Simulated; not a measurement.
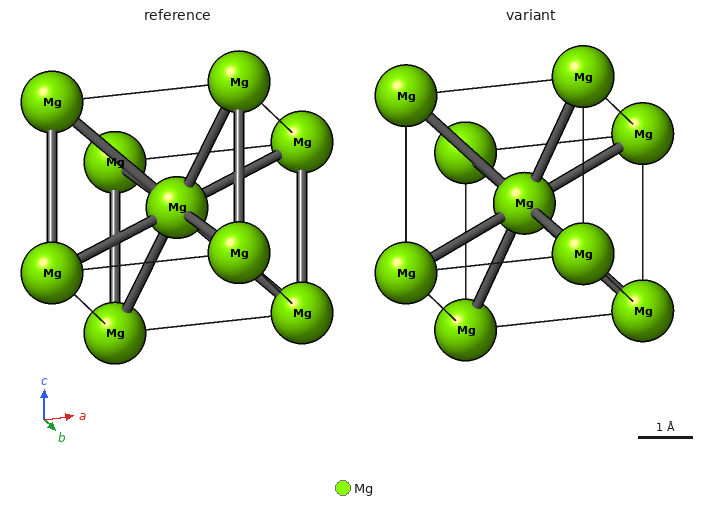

Left: a symmetric starting cell of Mg. Right: the same structure after one change, at the same scale. Style: ball-and-stick. Shown: the conventional cell (2 times the calculation's cell), from a free direction. Lengths and directions refer to the drawn axes.

All numbers below come from DFT PBEsol, scalar-relativistic, plane waves, PAW. Settings: plane-wave cutoff 420 eV; k-point mesh 16 × 16 × 16; occupations gaussian; smearing width 0.1 eV; no spin polarisation.

Which change leads from the left to the right?

The cell is strained by +3.7 % along c and −5.3 % across it (volume −7.0 %), the atoms keeping their fractional coordinates. No relaxation follows. The starting cell wasn't computed here and needn't be at equilibrium, so the pressure needn't be due to the change alone.

What does the change do?

The pressure is 2.7 GPa (not all of it need come from the change, since the unchanged cell can be under pressure at this level too). All forces vanish by symmetry. Near-neighbour distances before and after: Mg–Mg 3.359 → 3.483 Å, Mg–Mg 3.092 → 3.013 Å. The space group (tolerance 0.01 Å) goes from I4/mmm (No. 139) to Im-3m (No. 229).

Time and hardware: the PBEsol single point behind this took 2.9 s (wall time) on one thread (processor not recorded). The program was a development build.
